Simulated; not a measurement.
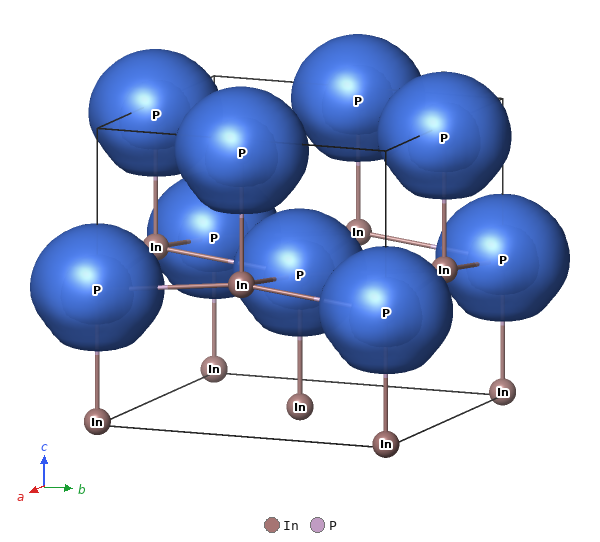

Figure. InP. Isosurface of the electron localisation function at 0.7 (blue), seen slightly off an axis. Only the valence region is drawn (cores and ρ < 0.01 e/Å³ removed). Sticks mark near contacts.

Space group Fmm2; changed on purpose from its base cell (mode 4 frozen in at -0.241 Å, strain +e along z and -e/2 along x and y +0.0233); not relaxed (largest force 1.7 eV/Å); computed pressure about 4 GPa in this cell; PAW files of the earlier set (soft_1).

All numbers below come from DFT LDA, scalar-relativistic, plane waves, PAW.

Question: Describe the localisation domains.

Answer: The ELF exceeds this value in four regions wrapped around P (the valence shell of each), counted in one cell of 8 atoms. Regions shared between cells count once.

Values along the shortest contacts:
In–P (2.37 Å): the ELF peaks at about 0.85 in the valence shell of P, 0.8 Å from its nucleus, and is about 0.50 at the midpoint. In–P (2.69 Å): the ELF peaks at about 0.85 in the valence shell of P, 0.9 Å from its nucleus, and is about 0.45 at the midpoint.

Cost: the LDA single point behind this (2 atoms in its input) took 57 s on one thread of Arm Neoverse N1, with a peak memory of 0.49 GiB. Launch command: `dft run input.yaml --threads 1 --pin off --max-ram 2048MiB --backend cpu --events-out ev --progress --plain --runs-dir out`. The host was shared with other jobs. The program was a development build.
